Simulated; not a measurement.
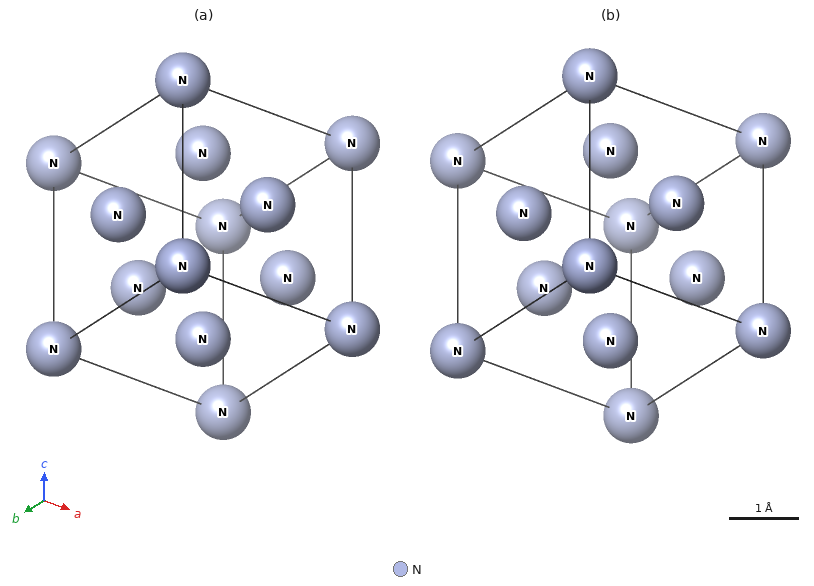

Left: a symmetric starting cell of N. Right: the same structure after one change, at the same scale. Style: ball-and-stick. Shown: the conventional cell (4 times the calculation's cell), from a free direction. Lengths and directions refer to the drawn axes.

Theory: DFT PBE, scalar-relativistic, plane waves, PAW. Settings: plane-wave cutoff 420 eV; k-point mesh 22 × 22 × 22; occupations gaussian; smearing width 0.1 eV; no spin polarisation.

What was changed?

Answer. All lengths are scaled by +2.2 % (volume +6.9 %), the atoms keeping their fractional coordinates. No relaxation follows. The starting cell wasn't computed here and needn't be at equilibrium, so the pressure needn't be due to the change alone.

What does the change do?

Answer. The pressure is −8.6 GPa (not all of it need come from the change, since the unchanged cell can be under pressure at this level too). All forces vanish by symmetry. The space group stays Fm-3m (No. 225).

Run time: the PBE single point behind this took 14 s of wall time on one thread (processor not recorded). Launch command: `dft run input.yaml --threads 1 --pin off --max-ram 1331MiB --backend cpu --events-out ev --progress --plain --runs-dir out`. The program was a development build.
